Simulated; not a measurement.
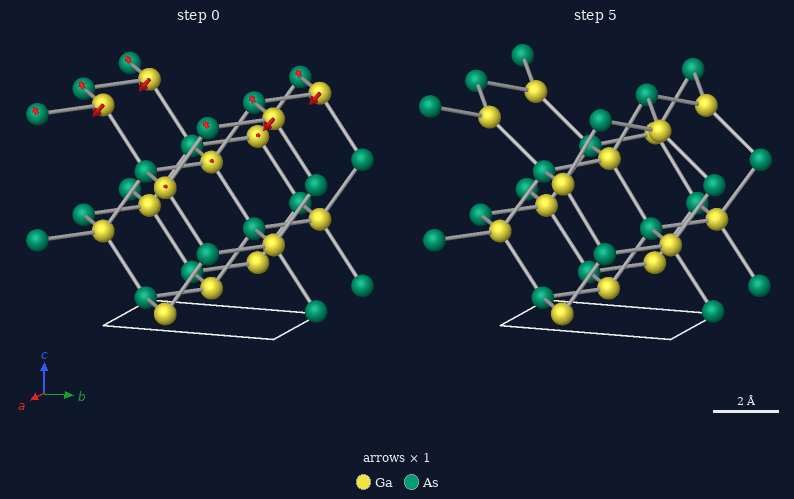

The structure of a slab of composition GaAs (cut from the F-43m phase) before (left) and after (right) a constrained relaxation, at one scale. The red arrows give the displacements, at their true length.

A ball-and-stick model of the cell of the calculation, outlined in the plane, without the vacuum, seen slightly off an axis.

Case: clean slab, lower half held. The slab is the (1 1 0) face of GaAs. 4 atoms are held fixed.

Theory: DFT PBEsol, scalar-relativistic, plane waves, PAW.

The input:
```yaml
crystal:
  lattice:
    - [4.0010046533, 0.0, 0.0]
    - [0.0, 5.6582750437, 0.0]
    - [0.0, 0.0, 23.0015069799]
  atoms:
    - { symbol: Ga, position: [0.5, 0.5, 0.3695410047] }
    - { symbol: As, position: [0.0, 0.25, 0.3695410047] }
    - { symbol: Ga, position: [0.0, 0.0, 0.4565136682] }
    - { symbol: As, position: [0.5, 0.75, 0.4565136682] }
    - { symbol: Ga, position: [0.5, 0.5, 0.5434863318] }
    - { symbol: As, position: [0.0, 0.25, 0.5434863318] }
    - { symbol: Ga, position: [0.0, 0.0, 0.6304589953] }
    - { symbol: As, position: [0.5, 0.75, 0.6304589953] }
basis:
  ecutwfc: 420
kpoints:
  mp_grid: { grid: [7, 5, 1] }
hamiltonian:
  xc: pbesol
scf:
  occupations: { method: gaussian, width: 0.05 }
output:
  forces: true
  eigenvalues: true
  write_density: true
  write_potential: true
  elf: true
  volumetric_format: npy
relax:
  adjacent_minimum: "off"
  f_tol: 0.03
  max_steps: 70
  constraints: [{ sites: [0, 1, 2, 3] }]
efield:
  axis: 3
  dipole_correction: true
  ramp_width: 0.04
```

Launched with:
```bash
dft run input.yaml --threads 2 --pin off --max-ram 5120MiB --backend cpu --events-out ev --progress --plain --runs-dir out
```

Q: Summarise the run.

A: Over 4 accepted moves (5 points after the start) the energy falls by 0.557 eV per cell of the calculation. Largest force component left free by the constraints: 1.2 eV/Å at the start, 0.019 eV/Å at the end. 1 step only repeated the SCF at the same geometry. The atom that moves furthest is Ga7 (0.54 Å at 40° to the normal (−c side)). Largest moves by element: Ga 0.54 Å, As 0.27 Å. The lattice vectors keep their values. Near-neighbour distances that change, for instance: As4–Ga5 2.450 → 2.528 Å, As6–Ga7 2.450 → 2.404 Å, Ga7–As8 2.450 → 2.423 Å, Ga3–As6 2.450 → 2.477 Å. Bond angles that change, for instance: Ga5–As8–Ga7 109.5° → 91.2°, Ga3–As6–Ga7 109.5° → 95.1°, As6–Ga7–As8 109.5° → 123.4°. Cost: 50 s on 2 threads of AMD EPYC 9R45 96-Core Processor (Zen 5), with other jobs on the host, peak memory 1 GiB.
